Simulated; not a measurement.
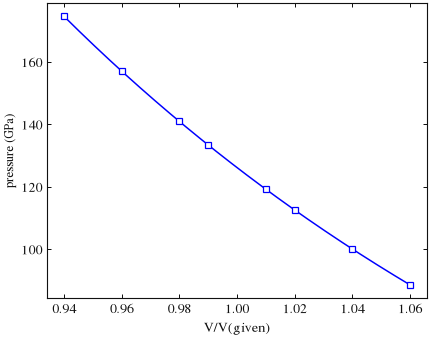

Plotted: pressure against V/V(given) for TaN, space group P6_3mc (No. 186).

Structure:
```cif
data_structure
_symmetry_space_group_name_H-M 'P 1'
_symmetry_Int_Tables_number 1
_cell_length_a 3.0500
_cell_length_b 3.0500
_cell_length_c 4.9400
_cell_angle_alpha 90.000
_cell_angle_beta 90.000
_cell_angle_gamma 120.000
_cell_volume 39.80
loop_
_atom_site_label
_atom_site_type_symbol
_atom_site_fract_x
_atom_site_fract_y
_atom_site_fract_z
_atom_site_occupancy
Ta1 Ta 0.33333 0.66667 0.00000 1
Ta2 Ta 0.66667 0.33333 0.50000 1
N1 N 0.33333 0.66667 0.38500 1
N2 N 0.66667 0.33333 0.88500 1
```

Calculation: periodic Kohn-Sham DFT of a crystal at fixed atoms, scaled to the stated factor times the given cell; pressure positive in compression. Level: PBEsol.

```
       setting            value
        method  frozen-core PAW
    relativity           scalar
        k mesh            9×9×5
   occupations      Fermi–Dirac
smearing width          0.01 eV
   wave cutoff           420 eV
       PAW set           soft_2
```

V(given) is 9.95 Å³/atom.

From this curve and the settings, what does the calculation give for the largest field gradient Vzz at the same points?

The largest field gradient Vzz falls from 13.422 1e21 V/m² at V/V(given) 0.94 to 12.215 1e21 V/m² at 1.06.

```tsv
V/V(given)	largest field gradient Vzz (1e21 V/m²)
0.94	13.422
0.96	13.199
0.98	12.978
0.99	12.868
1.01	12.683
1.02	12.598
1.04	12.423
1.06	12.215
```

Note: PAW files made with PBE; cell far from its zero-pressure volume; field gradient without spin-orbit coupling on heavy atoms; no gap: field gradients move with the k mesh; no spin-orbit coupling on heavy atoms; the volumes run don't bracket the minimum of the energy, so any equilibrium value is extrapolated; shape and atomic fractions are frozen while scaling, which makes layered, chain and framework solids too stiff.

Time and hardware: 8 timed runs behind this (inputs of 4 atoms) took 2.6 to 3.5 s of wall time each (median 2.6 s), on one thread of Intel Xeon 6975P-C (Granite Rapids). Launch command: `dft run input.yaml --threads 1 --pin off --max-ram 6144MiB --backend cpu --events-out ev --progress --plain --runs-dir out`. The hosts were shared with other jobs. The program was a development build.
